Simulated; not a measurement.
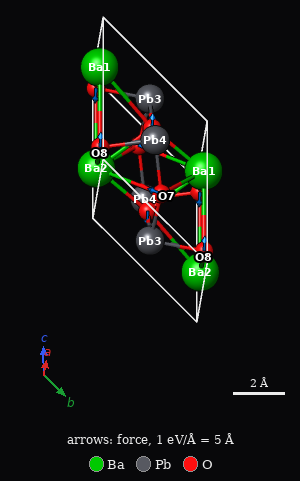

Starting geometry of solid BaPbO₃ (built on the database structure type) with the computed forces as blue arrows. Style: ball-and-stick. Shown: the cell of the calculation, from a free direction.

Level of theory: DFT, r2SCAN, plane waves, PAW.

Input
```yaml
crystal:
  lattice:
    - [-3.0595104915, 4.3262579672, 3.0993484325]
    - [3.0595104915, -4.3262579672, 3.0993484325]
    - [3.0595104915, 4.3262579672, -3.0993484325]
  atoms:
    - { symbol: Ba, position: [0.7421225316, 0.9921225316, 0.75] }
    - { symbol: Ba, position: [0.2578774684, 0.0078774684, 0.25] }
    - { symbol: Pb, position: [0.5, 0.5, 0.0] }
    - { symbol: Pb, position: [0.0, 0.5, 0.5] }
    - { symbol: O, position: [0.7061546672, 0.5, 0.7061546672] }
    - { symbol: O, position: [0.1746330004, 0.4246330004, 0.75] }
    - { symbol: O, position: [0.8253669996, 0.5753669996, 0.25] }
    - { symbol: O, position: [0.7061546672, 0.0, 0.2061546672] }
    - { symbol: O, position: [0.2938453328, 0.5, 0.2938453328] }
    - { symbol: O, position: [0.2938453328, 0.0, 0.7938453328] }
kpoints:
  mp_grid: { grid: [6, 6, 6] }
hamiltonian:
  xc: r2scan
scf:
  occupations: { method: fermi_dirac, width: 0.02 }
relax:
  f_tol: 0.005
  cell: {}
output:
  write_density: true
  write_potential: true
  elf: true
  volumetric_format: npy
```

Run as
```bash
dft run input.yaml --threads 4 --pin off --max-ram 6451MiB --backend cpu --events-out ev --progress --plain --runs-dir out
```

Q: What follows when this structure is relaxed?

A: It isn't relaxed: the largest force vector, on O atoms, is 0.15 eV/Å. The atoms end up moving mostly along the starting forces (cosine between the two patterns 0.99). The largest moves relative to the cell, 0.066 Å, are those of O5, O8, O9 and O10. O10 goes along [−1 0 −1]. By element the largest moves are O 0.066 Å, Ba 0.019 Å. Pb stays in place. The volume changes by −3.8 %, with a = b = c 6.139 → 6.059 Å (−1.3 %). Some distances before and after: Ba1–O10 3.370 → 3.267 Å, Ba1–O6 3.518 → 3.427 Å, Ba1–O7 3.103 → 3.053 Å, Pb3–O10 2.210 → 2.172 Å. Bond angles that change, for instance: Pb3–O8–Pb4 160.2° → 163.7°, Pb3–O6–Pb4 155.6° → 158.9°, Ba2–O6–Ba2 160.9° → 164.0°. The space group stays Imma (No. 74). After 4 accepted moves (5 points after the start) the energy has fallen by 0.110 eV per cell of the calculation. The largest force component goes from 0.15 to 0.0013 eV/Å. The pressure goes from −4.04 to 0.01 GPa. At 1 point the geometry stayed and the basis and grid were re-selected for the new cell (energy shift of 1.8 meV per cell of the calculation at most each time).

Run time: the r2SCAN relaxation behind this (10 atoms in its input) took 3 min on 4 threads of Intel Xeon at 2.5 GHz (Skylake/Cascade Lake), with a peak memory of 1.2 GiB. The host was shared, and the program was a development build.
